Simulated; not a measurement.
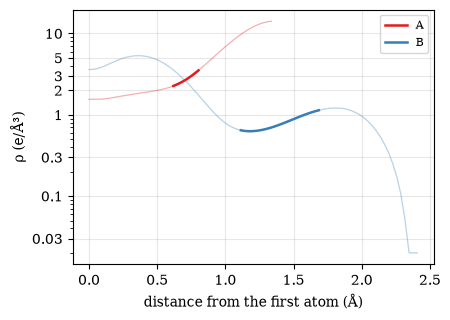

*W4CS8F4 (slab). Valence charge density (pseudo) along straight lines between neighbouring atoms. Thin, pale parts lie inside the atomic spheres.*

Level of theory: DFT PBE+D3(BJ), scalar-relativistic, plane waves, PAW.

Core electrons are frozen (PAW), and the valence fields are smoothed inside the atomic spheres.

Q: Which curve belongs to which contact (C–F and W–S)? The first atom named is at distance zero.

A: Curve A: C–F (1.34 Å): the density is about 2.5 e/Å³ at the midpoint. Curve B: W–S (2.41 Å): ρ at the midpoint is about 0.63 e/Å³.

Time and hardware: the PBE+D3(BJ) single point behind this took 27 s (wall time) on 2 threads of Arm Neoverse V1. Shared host; development build.
